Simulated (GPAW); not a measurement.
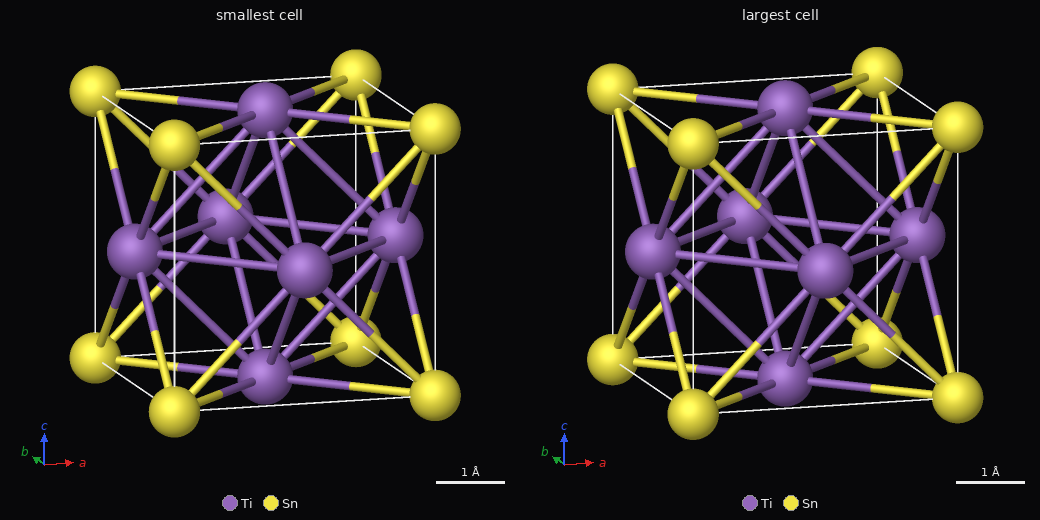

Ti3Sn, Cu₃Au (L1₂) type, space group Pm-3m (No. 221), relaxed (cell and atoms, zero pressure) with five choices of dispersion term on top of PBEsol; the smallest and the largest of the relaxed conventional cells are drawn to one scale (sticks follow a distance rule). The start was a structure listed in the Materials Project. Other forms of this composition are known.

Alike in all runs: GPAW 26.7.0; functional PBEsol; potentials PAW data sets generated in the run's folder for this functional; cutoff 600 eV; k mesh 7 × 7 × 7 on the run's cell of 4 atoms; occupations fermi-dirac, width 0.05 eV; no spin polarisation; no spin-orbit coupling. All runs are metallic.

```tsv
level	volume (Å³/atom)	a (Å)
D3(BJ)	16.58	4.048
none	?	?
D3(BJ)-ATM	16.72	4.059
D4	17.13	4.092
D3	16.76	4.063
```

Fill in the row of none.

Answer. Volume 17.32 Å³/atom; a 4.107 Å. That is the largest volume of all.

Order the levels by the relaxed volume, smallest first.

Answer. D3(BJ) (16.58 Å³/atom), D3(BJ)-ATM (16.72 Å³/atom), D3 (16.76 Å³/atom), D4 (17.13 Å³/atom), none (17.32 Å³/atom). Rows within a few tenths of a per cent can't be told apart.

Caveat: later steps reuse the first step's grids; pairwise dispersion terms can overbind metals strongly.

Run times: 5 timed runs behind this (inputs of 4 atoms) needed 1.9 to 2.5 min of wall time each (median 2.5 min), on one thread of Arm Neoverse V1. Among them: PBEsol cell relaxation, 1.9 min; PBEsol+D4 cell relaxation, 2.5 min; PBEsol+D3 cell relaxation, 2.5 min; PBEsol+D3(BJ) cell relaxation, 2.5 min. This isn't a like-for-like benchmark. The hosts were shared, so the times are rough.
